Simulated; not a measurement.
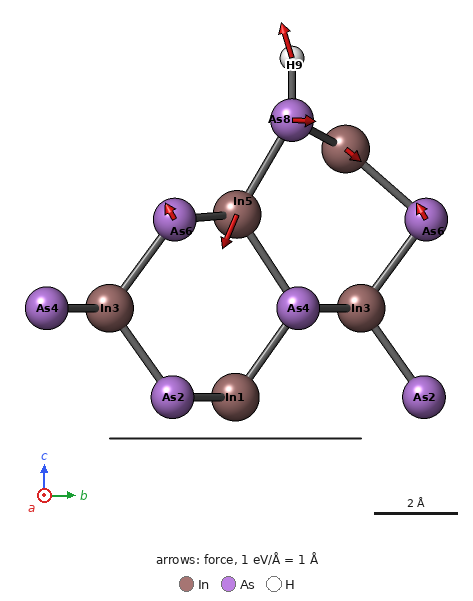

Starting geometry of a slab of composition In₄As₄H (cut from the F-43m phase) with the computed forces as red arrows. Style: ball-and-stick. Shown: the cell of the calculation, outlined in the plane, without the vacuum, along the a axis.

Case: H put at a top As site. The slab is the (1 1 0) face of InAs with H on it. 4 atoms are held fixed.

Method: DFT PBEsol, scalar-relativistic, plane waves, PAW.

Input
```yaml
crystal:
  lattice:
    - [4.3044884345, 0.0, 0.0]
    - [0.0, 6.0874659232, 0.0]
    - [0.0, 0.0, 25.4567326518]
  atoms:
    - { symbol: In, position: [0.5, 0.5, 0.3338998809] }
    - { symbol: As, position: [0.0, 0.25, 0.3338998809] }
    - { symbol: In, position: [0.0, 0.0, 0.4184450677] }
    - { symbol: As, position: [0.5, 0.75, 0.4184450677] }
    - { symbol: In, position: [0.5, 0.5069416007, 0.5076704798] }
    - { symbol: As, position: [0.0, 0.2589646507, 0.5027477992] }
    - { symbol: In, position: [0.0, -0.0614639149, 0.5698342569] }
    - { symbol: As, position: [0.5, 0.7253852038, 0.5973610963] }
    - { symbol: H, position: [0.5, 0.7253852038, 0.6562846047] }
basis:
  ecutwfc: 420
kpoints:
  mp_grid: { grid: [7, 5, 1] }
hamiltonian:
  xc: pbesol
scf:
  occupations: { method: gaussian, width: 0.1 }
output:
  forces: true
  eigenvalues: true
  write_density: true
  write_potential: true
  elf: true
  volumetric_format: npy
relax:
  adjacent_minimum: "off"
  f_tol: 0.03
  max_steps: 70
  constraints: [{ sites: [0, 1, 2, 3] }]
efield:
  axis: 3
  dipole_correction: true
  ramp_width: 0.04
```

Launched with:
```bash
dft run input.yaml --threads 2 --pin off --max-ram 5120MiB --backend cpu --events-out ev --progress --plain --runs-dir out
```

**What follows when this structure is relaxed?**

It isn't relaxed: the largest force vector, on In atoms, is 0.92 eV/Å. The final displacements have little in common with the starting forces (cosine between the two patterns −0.01). The atom that moves furthest is H9 (1.00 Å at 46° to the normal (−c side)). By element the largest moves are H 1.00 Å, In 0.81 Å, As 0.46 Å. The lattice vectors keep their values. Near-neighbour distances that change, for instance: As4–In5 2.711 → 2.636 Å, As6–In7 2.593 → 2.652 Å, In7–As8 2.609 → 2.661 Å, In5–As8 2.642 → 2.675 Å. Bond angles that change, for instance: In5–As8–H9 149.8° → 101.2°, In5–As8–In7 91.0° → 117.1°, As6–In7–As8 123.4° → 101.3°. Over 10 accepted moves (11 points after the start) the energy falls by 0.524 eV per cell of the calculation. The largest force component left free by the constraints goes from 0.87 to 0.02 eV/Å. 1 step only repeated the SCF at the same geometry. Cost: 7.8 min on 2 threads of Intel(R) Xeon(R) Platinum 8488C (Sapphire Rapids), with other jobs on the host, peak memory 1.2 GiB.

Limits of the set-up: the periodic images lie only 4.3 Å apart, so the values are limited by the cell's size.
